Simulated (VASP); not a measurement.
Optical-spectrum calculation of KTaO₃ (part 2 of 4)

Continued. System: KTaO₃ (Pm-3m, 5 atoms in the cell). Method: Kohn-Sham DFT of a periodic cell, PBE, VASP PAW PBE potentials, recommended, no spin polarisation (VASP 6.6.1); cutoff 520 eV, 8×8×8 k-mesh, Gaussian smearing of 0.03 eV. The structure derives from an entry of the Crystallography Open Database.

Geometry of the input (Å; fractional positions):
```
3.9891  0.0000  0.0000
0.0000  3.9891  0.0000
0.0000  0.0000  3.9891
K  0.5000  0.5000  0.5000
Ta 0.0000  0.0000  0.0000
O  0.5000  0.0000  0.0000
O  0.0000  0.5000  0.0000
O  0.0000  0.0000  0.5000
```

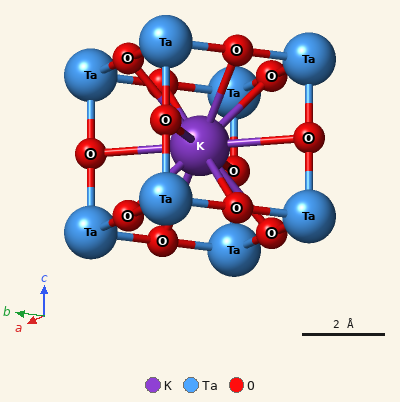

*The input geometry (ball-and-stick view of the cell of the calculation, seen at an oblique angle). An atom can appear more than once, as a periodic image.*

**Parts of OUTCAR, continued**
```
  FORCE on cell =-STRESS in cart. coord.  units (eV):
  Direction    XX          YY          ZZ          XY          YZ          ZX
  --------------------------------------------------------------------------------------
  -------------------------------------------------------------------------------------
  Total        2.3600240      2.3600240      2.3600240      0.0000000     -0.0000000      0.0000000
  in kB       59.5679059     59.5679059     59.5679059      0.0000000     -0.0000000      0.0000000
  external PRESSURE =      59.5679059 kB  Pullay stress =       0.0000000 kB

 VOLUME and BASIS-vectors are now :
 -----------------------------------------------------------------------------
  energy-cutoff  :      520.00
  volume of cell :       63.48
      direct lattice vectors                 reciprocal lattice vectors
     3.989069079  0.000000000  0.000000000     0.250685055  0.000000000  0.000000000
     0.000000000  3.989069079  0.000000000     0.000000000  0.250685055  0.000000000
     0.000000000  0.000000000  3.989069079     0.000000000  0.000000000  0.250685055

 POSITION                                       TOTAL-FORCE (eV/Angst)
 -----------------------------------------------------------------------------------
      1.99453      1.99453      1.99453         0.000000      0.000000      0.000000
      0.00000      0.00000      0.00000         0.000000      0.000000      0.000000
      1.99453      0.00000      0.00000         0.000000      0.000000      0.000000
      0.00000      1.99453      0.00000         0.000000      0.000000      0.000000
      0.00000      0.00000      1.99453         0.000000      0.000000      0.000000
 -----------------------------------------------------------------------------------
    total drift:                                0.000000     -0.000000      0.000000

  FREE ENERGIE OF THE ION-ELECTRON SYSTEM (eV)
  ---------------------------------------------------
  free  energy   TOTEN  =       -41.0313693340 eV

  energy  without entropy=      -41.0313693340  energy(sigma->0) =      -41.03136933

 electrical conductivity sigma (Mega S m-1) (frequency dependency in vasprun.xml)
  --------------------------------------------------------------------------------------
       0.000       0.000      -0.000
       0.000       0.000       0.000
      -0.000       0.000       0.000

  frequency dependent IMAGINARY DIELECTRIC FUNCTION (independent particle, no local field effects) density-density
     E(ev)      X         Y         Z        XY        YZ        ZX
  --------------------------------------------------------------------------------------------------------------
     0.00000     0.00000     0.00000     0.00000     0.00000     0.00000     0.00000
     0.82571     0.02685     0.02685     0.02685    -0.00000    -0.00000     0.00000
     1.65143     0.07296     0.07296     0.07296    -0.00000    -0.00000    -0.00000
     2.47714     0.27739     0.27739     0.27739    -0.00000    -0.00000    -0.00000
     3.30285     1.81901     1.81901     1.81901    -0.00000     0.00000     0.00000
     4.12857     6.02661     6.02661     6.02661    -0.00000    -0.00000     0.00000
     4.95428     7.19161     7.19161     7.19161    -0.00000    -0.00000    -0.00000
     5.78000     5.87197     5.87197     5.87197     0.00000    -0.00000    -0.00000
     6.60571     1.43266     1.43266     1.43266    -0.00000    -0.00000    -0.00000
     7.43142     1.41122     1.41122     1.41122    -0.00000    -0.00000    -0.00000
     8.25714     3.36882     3.36882     3.36882     0.00000    -0.00000     0.00000
     9.08285     4.07425     4.07425     4.07425    -0.00000    -0.00000     0.00000
     9.90856     4.18331     4.18331     4.18331     0.00000     0.00000     0.00000
    10.73428     3.48967     3.48967     3.48967    -0.00000     0.00000     0.00000
    11.55999     1.92236     1.92236     1.92236     0.00000     0.00000    -0.00000
    12.38570     2.27541     2.27541     2.27541    -0.00000    -0.00000     0.00000
    13.21142     2.50075     2.50075     2.50075     0.00000     0.00000     0.00000
    14.03713     1.89503     1.89503     1.89503     0.00000     0.00000    -0.00000
    14.86285     1.33327     1.33327     1.33327    -0.00000    -0.00000     0.00000
    15.68856     1.08637     1.08637     1.08637     0.00000     0.00000     0.00000
    16.51427     1.42241     1.42241     1.42241    -0.00000    -0.00000     0.00000
    17.33999     1.19371     1.19371     1.19371    -0.00000     0.00000     0.00000
    18.16570     1.10010     1.10010     1.10010    -0.00000    -0.00000     0.00000
    18.99141     1.14444     1.14444     1.14444    -0.00000    -0.00000     0.00000
    19.81713     1.86222     1.86222     1.86222     0.00000     0.00000     0.00000
    20.64284     2.52953     2.52953     2.52953     0.00000     0.00000     0.00000
    21.46855     2.46625     2.46625     2.46625    -0.00000    -0.00000    -0.00000
    22.29427     3.24301     3.24301     3.24301    -0.00000    -0.00000    -0.00000
    23.11998     1.27351     1.27351     1.27351    -0.00000    -0.00000     0.00000
    23.94570     0.76586     0.76586     0.76586     0.00000     0.00000    -0.00000
    24.77141     0.94194     0.94194     0.94194    -0.00000    -0.00000    -0.00000
    25.59712     0.78437     0.78437     0.78437    -0.00000    -0.00000    -0.00000
    26.42284     0.72295     0.72295     0.72295    -0.00000     0.00000    -0.00000
    27.24855     0.56248     0.56248     0.56248    -0.00000    -0.00000    -0.00000
    28.07426     0.50012     0.50012     0.50012    -0.00000    -0.00000     0.00000
    28.89998     0.46784     0.46784     0.46784    -0.00000    -0.00000     0.00000
    29.72569     0.40307     0.40307     0.40307     0.00000     0.00000    -0.00000
    30.55140     0.32212     0.32212     0.32212    -0.00000    -0.00000    -0.00000
    31.37712     0.28973     0.28973     0.28973    -0.00000    -0.00000    -0.00000
    32.20283     0.21173     0.21173     0.21173     0.00000    -0.00000    -0.00000
    33.02855     0.13458     0.13458     0.13458    -0.00000    -0.00000     0.00000
    33.85426     0.12900     0.12900     0.12900     0.00000     0.00000     0.00000
    34.67997     0.13114     0.13114     0.13114    -0.00000     0.00000    -0.00000
    35.50569     0.15004     0.15004     0.15004     0.00000     0.00000     0.00000
    36.33140     0.24035     0.24035     0.24035     0.00000     0.00000     0.00000
    37.15711     0.51969     0.51969     0.51969     0.00000     0.00000     0.00000
    37.98283     0.87955     0.87955     0.87955     0.00000     0.00000    -0.00000
    38.80854     1.03750     1.03750     1.03750    -0.00000    -0.00000     0.00000
    39.63425     0.57841     0.57841     0.57841     0.00000     0.00000     0.00000
    40.45997     0.32410     0.32410     0.32410     0.00000     0.00000    -0.00000
    41.28568     0.37948     0.37948     0.37948     0.00000     0.00000     0.00000
    42.11139     0.24211     0.24211     0.24211    -0.00000    -0.00000     0.00000
    42.93711     0.18014     0.18014     0.18014    -0.00000     0.00000    -0.00000
    43.76282     0.22173     0.22173     0.22173    -0.00000    -0.00000     0.00000
    44.58854     0.13084     0.13084     0.13084    -0.00000    -0.00000     0.00000
    45.41425     0.16832     0.16832     0.16832    -0.00000    -0.00000    -0.00000
    46.23996     0.15360     0.15360     0.15360    -0.00000     0.00000    -0.00000
    47.06568     0.09282     0.09282     0.09282    -0.00000    -0.00000    -0.00000
    47.89139     1.71061     1.71061     1.71061    -0.00000     0.00000    -0.00000
    48.71710     0.09067     0.09067     0.09067    -0.00000    -0.00000    -0.00000
    49.54282     0.07980     0.07980     0.07980    -0.00000     0.00000     0.00000
    50.36853     0.04920     0.04920     0.04920     0.00000     0.00000     0.00000
    51.19424     0.05206     0.05206     0.05206    -0.00000    -0.00000     0.00000
    52.01996     0.02483     0.02483     0.02483    -0.00000    -0.00000     0.00000
    52.84567     0.01423     0.01423     0.01423    -0.00000    -0.00000    -0.00000
    53.67139     0.01575     0.01575     0.01575     0.00000    -0.00000     0.00000
    54.49710     0.02479     0.02479     0.02479    -0.00000    -0.00000     0.00000
    55.32281     0.02521     0.02521     0.02521     0.00000    -0.00000     0.00000
    56.14853     0.02038     0.02038     0.02038     0.00000     0.00000    -0.00000
    56.97424     0.01727     0.01727     0.01727     0.00000     0.00000    -0.00000
    57.79995     0.02057     0.02057     0.02057     0.00000    -0.00000     0.00000
    58.62567     0.02856     0.02856     0.02856     0.00000    -0.00000    -0.00000
    59.45138     0.02275     0.02275     0.02275    -0.00000    -0.00000    -0.00000
    60.27709     0.01175     0.01175     0.01175    -0.00000    -0.00000     0.00000
    61.10281     0.01012     0.01012     0.01012    -0.00000    -0.00000    -0.00000
    61.92852     0.00371     0.00371     0.00371    -0.00000    -0.00000    -0.00000
    62.75424     0.00431     0.00431     0.00431    -0.00000    -0.00000     0.00000
    63.57995     0.00301     0.00301     0.00301    -0.00000    -0.00000    -0.00000
    64.40566     0.00496     0.00496     0.00496     0.00000    -0.00000     0.00000
    65.23138     0.00695     0.00695     0.00695    -0.00000    -0.00000    -0.00000
    66.05709     0.00428     0.00428     0.00428    -0.00000    -0.00000     0.00000
    66.88280     0.00095     0.00095     0.00095    -0.00000    -0.00000    -0.00000
    67.70852     0.00080     0.00080     0.00080    -0.00000    -0.00000    -0.00000
    68.53423     0.00071     0.00071     0.00071    -0.00000    -0.00000    -0.00000
    69.35994     0.00064     0.00064     0.00064    -0.00000    -0.00000    -0.00000
    70.18566     0.00060     0.00060     0.00060    -0.00000    -0.00000    -0.00000
    71.01137     0.00056     0.00056     0.00056    -0.00000    -0.00000    -0.00000
    71.83709     0.00053     0.00053     0.00053    -0.00000    -0.00000     0.00000
    72.66280     0.00051     0.00051     0.00051    -0.00000    -0.00000     0.00000
    73.48851     0.00048     0.00048     0.00048    -0.00000    -0.00000     0.00000
    74.31423     0.00046     0.00046     0.00046    -0.00000    -0.00000     0.00000
    75.13994     0.00044     0.00044     0.00044    -0.00000    -0.00000     0.00000
    75.96565     0.00042     0.00042     0.00042    -0.00000    -0.00000     0.00000
    76.79137     0.00040     0.00040     0.00040    -0.00000    -0.00000     0.00000
    77.61708     0.00038     0.00038     0.00038    -0.00000    -0.00000     0.00000
    78.44279     0.00037     0.00037     0.00037    -0.00000    -0.00000     0.00000
    79.26851     0.00035     0.00035     0.00035    -0.00000    -0.00000     0.00000
    80.09422     0.00034     0.00034     0.00034    -0.00000    -0.00000     0.00000
    80.91994     0.00032     0.00032     0.00032    -0.00000    -0.00000     0.00000
    81.74565     0.00031     0.00031     0.00031    -0.00000    -0.00000     0.00000

  frequency dependent      REAL DIELECTRIC FUNCTION (independent particle, no local field effects) density-density
     E(ev)        X           Y           Z          XY          YZ          ZX
  --------------------------------------------------------------------------------------------------------------
     0.00000     5.46661     5.46661     5.46661    -0.00000    -0.00000    -0.00000
     0.82571     5.57253     5.57253     5.57253    -0.00000    -0.00000    -0.00000
     1.65143     5.95722     5.95722     5.95722    -0.00000    -0.00000    -0.00000
     2.47714     7.08351     7.08351     7.08351    -0.00000    -0.00000    -0.00000
     3.30285     7.02771     7.02771     7.02771    -0.00000    -0.00000    -0.00000
     4.12857     2.48811     2.48811     2.48811     0.00000     0.00000    -0.00000
     4.95428     6.30042     6.30042     6.30042    -0.00000    -0.00000    -0.00000
     5.78000     4.01606     4.01606     4.01606    -0.00000     0.00000     0.00000
     6.60571     0.02578     0.02578     0.02578     0.00000     0.00000     0.00000
     7.43142     3.46974     3.46974     3.46974     0.00000     0.00000     0.00000
     8.25714     2.90678     2.90678     2.90678     0.00000     0.00000     0.00000
     9.08285     3.22597     3.22597     3.22597     0.00000     0.00000    -0.00000
     9.90856     2.17133     2.17133     2.17133     0.00000     0.00000     0.00000
    10.73428    -1.51040    -1.51040    -1.51040    -0.00000     0.00000     0.00000
    11.55999     0.62163     0.62163     0.62163    -0.00000     0.00000    -0.00000
    12.38570     0.79326     0.79326     0.79326     0.00000     0.00000     0.00000
    13.21142     0.95719     0.95719     0.95719     0.00000     0.00000    -0.00000
    14.03713     0.00207     0.00207     0.00207     0.00000     0.00000     0.00000
    14.86285     0.63103     0.63103     0.63103     0.00000     0.00000     0.00000
    15.68856     0.72452     0.72452     0.72452    -0.00000    -0.00000     0.00000
    16.51427     1.43134     1.43134     1.43134    -0.00000     0.00000     0.00000
    17.33999     1.03208     1.03208     1.03208     0.00000     0.00000     0.00000
    18.16570     1.11506     1.11506     1.11506     0.00000    -0.00000     0.00000
    18.99141     1.76291     1.76291     1.76291     0.00000     0.00000     0.00000
    19.81713     1.94067     1.94067     1.94067    -0.00000    -0.00000     0.00000
    20.64284     1.48316     1.48316     1.48316     0.00000     0.00000     0.00000
    21.46855     1.50090     1.50090     1.50090    -0.00000    -0.00000     0.00000
    22.29427    -1.12420    -1.12420    -1.12420    -0.00000    -0.00000     0.00000
    23.11998    -0.86673    -0.86673    -0.86673     0.00000    -0.00000    -0.00000
    23.94570    -0.39313    -0.39313    -0.39313    -0.00000    -0.00000     0.00000
    24.77141    -0.11268    -0.11268    -0.11268     0.00000     0.00000    -0.00000
    25.59712    -0.11691    -0.11691    -0.11691     0.00000     0.00000     0.00000
    26.42284    -0.02953    -0.02953    -0.02953    -0.00000     0.00000    -0.00000
    27.24855    -0.04377    -0.04377    -0.04377     0.00000     0.00000     0.00000
    28.07426     0.03823     0.03823     0.03823     0.00000     0.00000     0.00000
    28.89998     0.16428     0.16428     0.16428    -0.00000     0.00000     0.00000
    29.72569     0.26953     0.26953     0.26953     0.00000     0.00000    -0.00000
    30.55140     0.29280     0.29280     0.29280     0.00000     0.00000    -0.00000
    31.37712     0.33208     0.33208     0.33208     0.00000     0.00000     0.00000
    32.20283     0.37365     0.37365     0.37365     0.00000     0.00000    -0.00000
    33.02855     0.48196     0.48196     0.48196     0.00000     0.00000    -0.00000
    33.85426     0.58887     0.58887     0.58887     0.00000     0.00000     0.00000
    34.67997     0.68721     0.68721     0.68721     0.00000     0.00000     0.00000
    35.50569     0.79864     0.79864     0.79864     0.00000     0.00000     0.00000
    36.33140     0.98597     0.98597     0.98597     0.00000     0.00000     0.00000
    37.15711     0.95726     0.95726     0.95726     0.00000     0.00000    -0.00000
    37.98283     1.06784     1.06784     1.06784    -0.00000    -0.00000    -0.00000
    38.80854     1.03267     1.03267     1.03267    -0.00000    -0.00000     0.00000
    39.63425     0.25238     0.25238     0.25238     0.00000     0.00000    -0.00000
    40.45997     0.22571     0.22571     0.22571    -0.00000    -0.00000    -0.00000
    41.28568     0.54041     0.54041     0.54041    -0.00000     0.00000    -0.00000
    42.11139     0.47430     0.47430     0.47430    -0.00000     0.00000    -0.00000
    42.93711     0.47938     0.47938     0.47938     0.00000     0.00000    -0.00000
    43.76282     0.54214     0.54214     0.54214    -0.00000    -0.00000     0.00000
    44.58854     0.66515     0.66515     0.66515    -0.00000    -0.00000     0.00000
    45.41425     0.63069     0.63069     0.63069    -0.00000    -0.00000    -0.00000
    46.23996     0.67304     0.67304     0.67304    -0.00000     0.00000    -0.00000
    47.06568     0.85767     0.85767     0.85767    -0.00000     0.00000    -0.00000
    47.89139     2.08886     2.08886     2.08886     0.00000     0.00000     0.00000
    48.71710     0.12554     0.12554     0.12554     0.00000    -0.00000     0.00000
    49.54282     0.42501     0.42501     0.42501     0.00000     0.00000     0.00000
    50.36853     0.49494     0.49494     0.49494     0.00000    -0.00000     0.00000
    51.19424     0.54116     0.54116     0.54116     0.00000    -0.00000    -0.00000
    52.01996     0.59366     0.59366     0.59366    -0.00000    -0.00000    -0.00000
    52.84567     0.62979     0.62979     0.62979     0.00000     0.00000     0.00000
    53.67139     0.65433     0.65433     0.65433     0.00000     0.00000    -0.00000
    54.49710     0.67554     0.67554     0.67554     0.00000     0.00000     0.00000
    55.32281     0.69320     0.69320     0.69320     0.00000     0.00000    -0.00000
    56.14853     0.71100     0.71100     0.71100     0.00000     0.00000    -0.00000
    56.97424     0.72825     0.72825     0.72825    -0.00000    -0.00000     0.00000
    57.79995     0.73534     0.73534     0.73534     0.00000     0.00000     0.00000
    58.62567     0.75034     0.75034     0.75034    -0.00000    -0.00000    -0.00000
    59.45138     0.74047     0.74047     0.74047     0.00000     0.00000     0.00000
    60.27709     0.75531     0.75531     0.75531     0.00000     0.00000     0.00000
    61.10281     0.76230     0.76230     0.76230     0.00000     0.00000     0.00000
    61.92852     0.77230     0.77230     0.77230     0.00000     0.00000     0.00000
    62.75424     0.78427     0.78427     0.78427     0.00000     0.00000     0.00000
    63.57995     0.79305     0.79305     0.79305     0.00000     0.00000     0.00000
    64.40566     0.79949     0.79949     0.79949     0.00000     0.00000     0.00000
    65.23138     0.80679     0.80679     0.80679     0.00000     0.00000     0.00000
    66.05709     0.81097     0.81097     0.81097     0.00000     0.00000     0.00000
    66.88280     0.81856     0.81856     0.81856     0.00000     0.00000     0.00000
    67.70852     0.82535     0.82535     0.82535     0.00000     0.00000     0.00000
    68.53423     0.83138     0.83138     0.83138     0.00000     0.00000     0.00000
    69.35994     0.83686     0.83686     0.83686     0.00000     0.00000     0.00000
    70.18566     0.84197     0.84197     0.84197     0.00000     0.00000     0.00000
    71.01137     0.84677     0.84677     0.84677     0.00000     0.00000     0.00000
    71.83709     0.85130     0.85130     0.85130     0.00000     0.00000     0.00000
    72.66280     0.85558     0.85558     0.85558     0.00000     0.00000     0.00000
    73.48851     0.85965     0.85965     0.85965     0.00000     0.00000     0.00000
    74.31423     0.86352     0.86352     0.86352     0.00000     0.00000     0.00000
    75.13994     0.86720     0.86720     0.86720     0.00000     0.00000     0.00000
    75.96565     0.87072     0.87072     0.87072     0.00000     0.00000     0.00000
    76.79137     0.87408     0.87408     0.87408     0.00000     0.00000     0.00000
    77.61708     0.87730     0.87730     0.87730     0.00000     0.00000     0.00000
    78.44279     0.88038     0.88038     0.88038     0.00000     0.00000     0.00000
```

The VASP run behind this (5 atoms in its input) took 35 s on 2 MPI ranks of Intel Xeon Platinum 8559C (Emerald Rapids). Command: `mpirun -np 2 vasp_std > vasp.out`. The host was shared, so the time is rough.
